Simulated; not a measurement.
# ZrS₂: single-point calculation (part 1 of 2)

- system: ZrS₂ (slab, 18 atoms in the cell)
- method: DFT PBEsol, scalar-relativistic, plane waves, PAW, no spin polarisation

The structure derives from an entry of the Crystallography Open Database. It belongs to a series of runs on one base structure; here: (1 0 2) slab cut from the bulk. Figures and captions count atoms from 1; the log counts them from 0 in places.

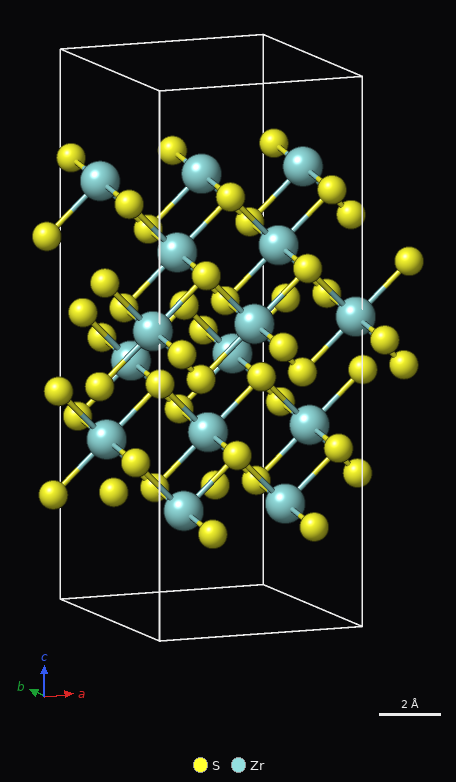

Fig. 1: The structure (ball-and-stick view of the 2 × 1 repeat of the cell, with the vacuum cut short, seen slightly off an axis; bonded neighbours outside the cell are drawn too). An atom can appear more than once, as a periodic image.

Summary

- outcome: converged
- electrons treated: 144
- free energy: −35411.1593 eV
- work function, top face: 4.63 eV
- work function, bottom face: 4.63 eV
- Fermi energy: 1.505 eV
- gap on the k-point mesh: none (metallic)
- work function (upper face): 4.63 eV
- largest force (length of the vector): 3.268 eV/Å
- hardware: 2 threads of Arm Neoverse V1, 24 GiB of memory available, shared host
- wall time: 78 s (CPU time 2.5 min)
- peak memory: 1.3 GiB

The program warns: the exchange-correlation potential is rough where the density is thin.

Input file
```yaml
crystal:
  lattice:
    - [3.6273863795, 0.0, 0.0]
    - [0.0, 8.605664607, 0.0]
    - [0.0, 0.0, 26.4742080855]
  atoms:
    - { symbol: S, position: [0.5, 0.9734511585, 0.2832945928] }
    - { symbol: Zr, position: [0.5, 0.266507885, 0.2972818717] }
    - { symbol: S, position: [0.5, 0.5595646115, 0.3112691507] }
    - { symbol: S, position: [0.0, 0.2399590434, 0.3643818441] }
    - { symbol: Zr, position: [0.0, 0.53301577, 0.378369123] }
    - { symbol: S, position: [0.0, 0.8260724965, 0.392356402] }
    - { symbol: S, position: [0.5, 0.5064669284, 0.4454690954] }
    - { symbol: Zr, position: [0.5, 0.799523655, 0.4594563743] }
    - { symbol: S, position: [0.5, 0.0925803815, 0.4734436533] }
    - { symbol: S, position: [0.0, 0.7729748134, 0.5265563467] }
    - { symbol: Zr, position: [0.0, 0.06603154, 0.5405436257] }
    - { symbol: S, position: [0.0, 0.3590882665, 0.5545309046] }
    - { symbol: S, position: [0.5, 0.0394826984, 0.607643598] }
    - { symbol: Zr, position: [0.5, 0.332539425, 0.621630877] }
    - { symbol: S, position: [0.5, 0.6255961515, 0.6356181559] }
    - { symbol: S, position: [0.0, 0.3059905834, 0.6887308493] }
    - { symbol: Zr, position: [0.0, 0.59904731, 0.7027181283] }
    - { symbol: S, position: [0.0, 0.8921040365, 0.7167054072] }
basis:
  ecutwfc: 420
kpoints:
  mp_grid: { grid: [7, 3, 1] }
hamiltonian:
  xc: pbesol
scf:
  occupations: { method: gaussian, width: 0.05 }
output:
  forces: true
  stress: true
  eigenvalues: true
  write_density: true
  write_potential: true
  elf: true
  volumetric_format: npy
efield:
  axis: 3
  dipole_correction: true
  ramp_width: 0.04
```

Command:
```bash
dft run input.yaml --threads 2 --pin off --max-ram 5120MiB --backend cpu --events-out ev --progress --plain --runs-dir out
```

The program's output
```
Engine: dft, aarch64-unknown-linux-gnu
Pseudopotentials: kind: paw
Pseudopotential: S, paw, valence charge 6, recommended cutoff 420 eV (normal), S.paw
Pseudopotential: Zr, paw, valence charge 12, recommended cutoff 420 eV (normal), Zr.paw
Functional definition: PBEsol
  exchange = pbesol_x
  correlation = pbesol_c
Crystal: 18 atoms, lattice volume = 826.421 Å³
Basis set: ecut = 420 eV, 16085 PW (Γ), exchange–correlation on 50×120×360 points (8 copies of the dense FFT grid, shifted against one another)
Bands: 90, of which v1, the nominal top of the filled ones, is band 72 counted from 1 (71 counted from 0)
Symmetry: 2 space group operations
k-points: 8 of 21 (time reversal used)
Non-local potential: S, projectors of the file, l = 0: 2, l = 1: 2, l = 2: 2
Non-local potential: Zr, projectors of the file, l = 0: 3, l = 1: 2, l = 2: 2, l = 3: 2
PAW form: soft (Blöchl's): semilocal exchange-correlation on the pseudo side does not see the compensation charge
PAW frozen core: S, regenerated for the run's functional, and the local potential with it (the file was generated under x = pbe(κ = 0.804, μ = 0.2195149727645171), c = pbe(β = 0.06672455060314922))
PAW frozen core: Zr, regenerated for the run's functional, and the local potential with it (the file was generated under x = pbe(κ = 0.804, μ = 0.2195149727645171), c = pbe(β = 0.06672455060314922))
PAW one-centre angular grid: S, 110 points (default); XC on 64 Gauss nodes
PAW one-centre angular grid: Zr, 590 points (default); XC on 64 Gauss nodes
Initial density: superposition of atomic densities (neutral atoms: chi_scale 0, normalization atom), corrected by the library's trained network
Initial wavefunctions: pseudopotential atomic-orbital guess
Functional: x = pbesol(κ = 0.804, μ = 0.12345679012345678), c = pbesol(β = 0.046)
SCF iter   1: F=—  HF=-35411.250918 eV  |F-HF|=—  |Δ(HF+E_count)|=         —  Δρ=4.98e-3  dr2=8.04e-1  ethr=1.77e-3  p=-0.000 e·Å  D=-6.54e-12 V/Å  ΔV_dip=0.00 eV  dr2_dipole=1.55e-6  V_vac-E_F(+/−)=4.68/4.68 eV  ⟨swp⟩=6.2  Hψ=2955  notcnv=0  defer=4
efield: sawtooth ramp at fractional position 0.9800 (placed from the atoms, in the widest stretch of the axis that holds none; the zero of the levels goes with the place), width 0.0400; the density the first Hamiltonian is built on has a dipole p = -0.000 e·Å; the dipole correction subtracts the counter field D = -6.54e-12 V/Å, which shifts the + side's vacuum level by +0.00 eV against the − side's; the planar-averaged density in the ramp window peaks in size at 6.0e-6 e/Å³
preconditioner: auto → LDOS  [metal: Δε(μ)=0.026 eV  Ē_g=6.624 eV  σ=0.050 eV  W_gap=0.28  n_scr=118 (ndim 8)  ℏωp=12.7 eV  f_vac=0.462  D(μ)=13.94/eV (n_scr^D=60)  β→1.0]
SCF iter   2: F=—  HF=-35411.245484 eV  |F-HF|=—  |Δ(HF+E_count)|=   5.43e-3  Δρ=4.86e-3  dr2=6.10e-1  ethr=5.58e-4  p=-0.000 e·Å  D=-4.63e-6 V/Å  ΔV_dip=0.00 eV  dr2_dipole=3.87e-4  V_vac-E_F(+/−)=4.59/4.59 eV  ⟨swp⟩=2.9  Hψ=1255  notcnv=0  defer=71
SCF iter   3: F=—  HF=-35411.168154 eV  |F-HF|=—  |Δ(HF+E_count)|=   7.73e-2  Δρ=1.41e-3  dr2=8.92e-2  ethr=4.24e-4  p=-0.000 e·Å  D=-2.43e-5 V/Å  ΔV_dip=0.00 eV  dr2_dipole=5.77e-6  V_vac-E_F(+/−)=4.62/4.62 eV  ⟨swp⟩=2.1  Hψ=1011  notcnv=0  defer=71
SCF iter   4: F=—  HF=-35411.162387 eV  |F-HF|=—  |Δ(HF+E_count)|=   5.77e-3  Δρ=8.38e-4  dr2=3.06e-2  ethr=6.20e-5  p=0.000 e·Å  D=4.26e-7 V/Å  ΔV_dip=-0.00 eV  dr2_dipole=1.11e-7  V_vac-E_F(+/−)=4.62/4.62 eV  ⟨swp⟩=2.0  Hψ=865  notcnv=0  defer=71
SCF iter   5: F=—  HF=-35411.159965 eV  |F-HF|=—  |Δ(HF+E_count)|=   2.42e-3  Δρ=3.99e-4  dr2=4.49e-3  ethr=2.12e-5  p=-0.000 e·Å  D=-1.15e-5 V/Å  ΔV_dip=0.00 eV  dr2_dipole=3.06e-9  V_vac-E_F(+/−)=4.62/4.62 eV  ⟨swp⟩=2.1  Hψ=853  notcnv=0  defer=71
SCF iter   6: F=—  HF=-35411.159873 eV  |F-HF|=—  |Δ(HF+E_count)|=   9.13e-5  Δρ=1.89e-4  dr2=8.54e-4  ethr=3.12e-6  p=-0.000 e·Å  D=-5.13e-6 V/Å  ΔV_dip=0.00 eV  dr2_dipole=1.95e-6  V_vac-E_F(+/−)=4.63/4.63 eV  ⟨swp⟩=2.1  Hψ=879  notcnv=0  defer=71
SCF iter   7: F=—  HF=-35411.159875 eV  |F-HF|=—  |Δ(HF+E_count)|=   2.02e-6  Δρ=6.87e-5  dr2=7.17e-5  ethr=5.93e-7  p=0.000 e·Å  D=1.11e-6 V/Å  ΔV_dip=-0.00 eV  dr2_dipole=1.13e-7  V_vac-E_F(+/−)=4.63/4.63 eV  ⟨swp⟩=2.0  Hψ=966  notcnv=0  defer=71
SCF iter   8: F=—  HF=-35411.159245 eV  |F-HF|=—  |Δ(HF+E_count)|=   6.30e-4  Δρ=2.94e-5  dr2=1.86e-5  ethr=4.98e-8  p=-0.000 e·Å  D=-2.29e-6 V/Å  ΔV_dip=0.00 eV  dr2_dipole=3.43e-7  V_vac-E_F(+/−)=4.63/4.63 eV  ⟨swp⟩=2.0  Hψ=1038  notcnv=0  defer=71
SCF iter   9: F=—  HF=-35411.159250 eV  |F-HF|=—  |Δ(HF+E_count)|=   5.11e-6  Δρ=1.23e-5  dr2=3.40e-6  ethr=1.29e-8  p=0.000 e·Å  D=1.41e-6 V/Å  ΔV_dip=-0.00 eV  dr2_dipole=3.29e-7  V_vac-E_F(+/−)=4.63/4.63 eV  ⟨swp⟩=2.0  Hψ=902  notcnv=0  defer=71
SCF iter  10: F=—  HF=-35411.159251 eV  |F-HF|=—  |Δ(HF+E_count)|=   9.30e-7  Δρ=5.70e-6  dr2=6.54e-7  ethr=2.36e-9  p=-0.000 e·Å  D=-1.94e-6 V/Å  ΔV_dip=0.00 eV  dr2_dipole=1.47e-7  V_vac-E_F(+/−)=4.63/4.63 eV  ⟨swp⟩=2.0  Hψ=961  notcnv=0  defer=71
SCF iter  11: F=—  HF=-35411.159252 eV  |F-HF|=—  |Δ(HF+E_count)|=   6.98e-7  Δρ=4.14e-6  dr2=9.29e-7  ethr=4.54e-10  p=0.000 e·Å  D=6.51e-7 V/Å  ΔV_dip=-0.00 eV  dr2_dipole=3.33e-7  V_vac-E_F(+/−)=4.63/4.63 eV  ⟨swp⟩=2.0  Hψ=981  notcnv=0  defer=71
SCF iter  12: F=—  HF=-35411.159252 eV  |F-HF|=—  |Δ(HF+E_count)|=   2.15e-7  Δρ=2.11e-6  dr2=1.91e-7  ethr=4.54e-10  p=-0.000 e·Å  D=-5.99e-7 V/Å  ΔV_dip=0.00 eV  dr2_dipole=9.01e-8  V_vac-E_F(+/−)=4.63/4.63 eV  ⟨swp⟩=2.0  Hψ=678  notcnv=0  defer=71
SCF iter  13: F=—  HF=-35411.159252 eV  |F-HF|=—  |Δ(HF+E_count)|=   1.45e-7  Δρ=1.34e-6  dr2=1.18e-7  ethr=6.94e-11  p=0.000 e·Å  D=3.84e-7 V/Å  ΔV_dip=-0.00 eV  dr2_dipole=4.86e-8  V_vac-E_F(+/−)=4.63/4.63 eV  ⟨swp⟩=17.5  Hψ=5582  notcnv=0
SCF iter  14: F=-35411.159252 eV  HF=-35411.159252 eV  |F-HF|=4.07e-9  |Δ(HF+E_count)|=   1.78e-8  Δρ=6.72e-7  dr2=1.79e-8  ethr=6.94e-11  p=0.000 e·Å  D=7.23e-8 V/Å  ΔV_dip=-0.00 eV  dr2_dipole=6.52e-9  V_vac-E_F(+/−)=4.63/4.63 eV  ⟨swp⟩=8.2  Hψ=4281  notcnv=0
SCF 1 converged in 14 iterations: F = -35411.159252 eV  dr2 = 1.79e-8
  greatest PAW one-centre occupation: 0.996 electrons in one spin orbital (limit 2), on the Zr atom at site 16 (counted from 0), in its partial waves of l = 0
```

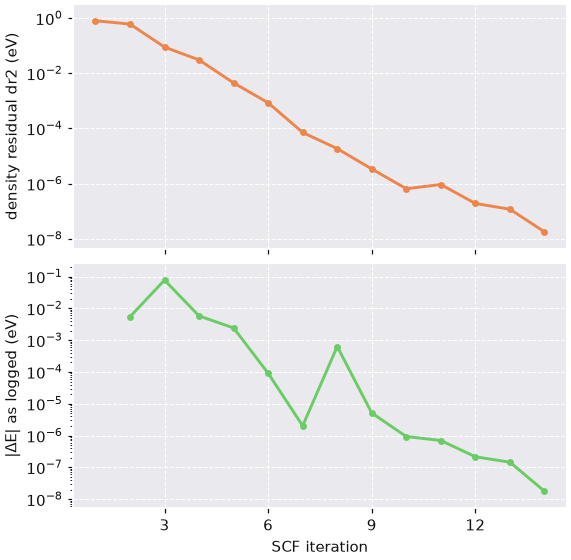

Fig. 2: Convergence of the self-consistent field: density residual dr2 and size of the energy change against the SCF iteration. The residual falls almost steadily, with no more than small rises.

```
WARN: The output density's exchange-correlation potential varies sharply where the density is thin. Do not read a vacuum level from v_tot or v_xc, or from such a field of the output density. On a cell that repeats whose density bears no net charge and no dipole along the vacuum's axis use v_es (v_loc + v_h of the components); under efield.dipole_correction with no amplitude use v_es + v_field, which holds any external_charges[].barrier, or the levels of the report's work_function block, which leave it out; under a non-zero efield.amplitude the vacuum is tilted and has no level; on a cell that repeats and bears such a dipole with no correction it is tilted too, and efield.dipole_correction with no amplitude gives each side of its ramp a level where efield: is served; in a cell that repeats whose density bears a net charge (total_charge, or a fill off its count) it is curved and has none; of a slab under crystal.periodic whose density bears no net charge use v_es, which has a level on each side, short of where the two are joined; of another it falls or rises all the way out and has none; of a slab beside external_charges read slab_vacuum_level instead, which it has where they leave it neutral. The grid or the basis barely resolves most such structure, and the values can differ between equally converged runs; as a rule a tighter scf.convergence.dr2_threshold does not remove it. Where the density itself ripples (under the LDA too) a higher basis.ecutwfc lessens it. The files hold the spikes' plane waves up to the density's cutoff. Files: v_tot_of_output_density and the like, and their columns of v_z.tsv (output.write_potential); v_xc_of_output_density and the like, and their columns of v_comp_z.tsv (output.write_potential_components). Measured: with its Gaussian average of σ = 0.25 Å subtracted twice, the exchange-correlation potential is over 0.1 eV at 19 of the grid points where the equally averaged density (valence and model cores) is under 1e-3 e/Å³, and 0.165 eV at the most among them, at an averaged density of 7.6e-4 e/Å³. The input density's (outcome.potential() and, of a run that writes arrays, v_tot and v_xc) is over 0.1 eV, so measured, at 13 points of its own thin density, 0.164 eV at the most. See output.write_potential in the manual, Limitations
SCF converged after 14 iterations
Free energy (F): -35411.159252 eV
Harris-Foulkes:  -35411.159252 eV  (|F-HF|=4.07e-9)
Internal energy: -35411.141503 eV  (E = F + TS)
E sigma→0 (E₀):  -35411.150377 eV
Entropy (-TS):   -0.017749 eV (-0.986 meV/atom)
Fermi energy:    1.505355 eV
Dipole field:    D = 0.000054 V/Å  (p = 0.000244 e·Å, saw-weighted, corrected)
Work function:   Φ+ = 4.6257 eV   Φ− = 4.6272 eV
Levels:          The Fermi level and band energies are counted from a zero that moves with the ramp; work functions are not
--- Per-component energies (eV) ---
  E_band       = -1881.459456
  E_kinetic    = 3263.399800
  E_local      = -78355.283227  (includes V_loc(G=0)·N_el)
  E_nonlocal   = 824.624592
  E_hartree    = 37556.432187
  E_xc         = -2110.533291
  E_vxc        = -2182.370851  (∫ρ·V_xc dr)
  E_paw        = -24407.088439  (= ΣΔE_a)
  E_vpaw       = -544.685593  (= ΣTr[D̂ρ^β])
  E_aug_tail   = 0.000153  (compensation charges beyond the density's cutoff)
  E_efield     = 0.000000  (sawtooth field / dipole correction)
  E_vefield    = 0.000000  (∫n·V_field dr)
  E_ewald      = 27815.569009
  E_core_change = 1.737714  (= ΣΔE_core)
  E_smearing   = -0.017749  (= −TS)
  E_closure    = 0.000000  (closes the sum)
  Σ components = -35411.159252   (vs F -35411.159252, Δ=0.00e0)
```
